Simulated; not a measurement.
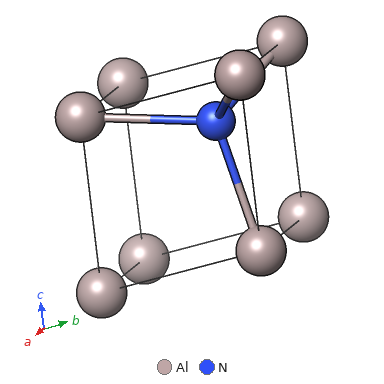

System: AlN, space group F-43m (No. 216). The picture shows the cell.

Starting cell:
```xyz
2
Lattice="0.0000 2.1840 2.1840 2.1840 0.0000 2.1840 2.1840 2.1840 0.0000" Properties=species:S:1:pos:R:3 pbc="T T T"
Al    0.0000    0.0000    0.0000
N     3.2760    3.2760    3.2760
```

Computed with an electronic-structure code: deformation of a crystal at fixed volume, lengths along the axis scaled against those across it, fractional coordinates fixed, by plane-wave density functional theory with PAW datasets, free energies less that of the undisturbed cell, pressure positive in compression; scalar-relativistic. Level: r2SCAN, no spin polarisation.

- wave cutoff: 500 eV
- k mesh: 10×10×10
- occupations: Gaussian
- smearing width: 0.05 eV
- k shift: (0, 0, 0) (mesh steps)
- start: as given
- path: trigonal
- axis direction: (0.5774, 0.5774, 0.5774) (Cartesian unit vector)

Describe the result: the energy change, pressure and gap on the k mesh against relative axial ratio. The relative axial ratio takes the values 0.50, 0.60, 0.71, 0.85, 0.93, 1.00, 1.08, 1.20, 1.41, 1.70, 2.00.

The energy change is 7723 meV/atom at relative axial ratio 0.50 and 3101 meV/atom at 2.00; the lowest computed point is at relative axial ratio 1.00 (0 meV/atom), and no other minimum shows. The pressure goes from 196 GPa at relative axial ratio 0.50 to 74 GPa at 2.00, not monotonically, with a low of 0 GPa at 1.00. The gap on the k mesh is zero at relative axial ratio 1.70 and 2.00 and open elsewhere, at most 3.942 eV at 1.00.

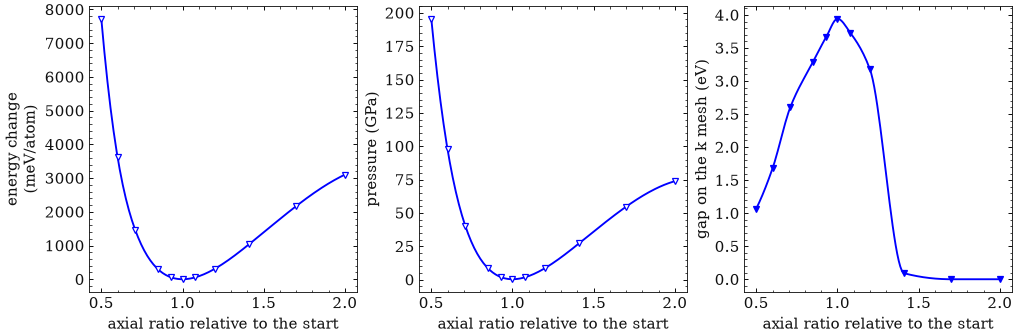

Note: atoms far too close at some points of the scan; gap closes along the scan on a mesh chosen for the insulator; no spin polarisation, a magnetic state may lie lower; reference crystal is not relaxed.

Time and hardware: 11 of the runs behind this (r2SCAN single point; inputs of 2 atoms) needed 3.8 to 13 s of wall time each (median 5.2 s), on one thread of AMD EPYC (Zen 3) or Arm Neoverse V2. Launch command: `dft run input.yaml --threads 1 --pin off --max-ram 2560MiB --backend cpu --events-out ev --progress --plain --runs-dir out`. The hosts were shared, so the times are rough. The program was a development build.
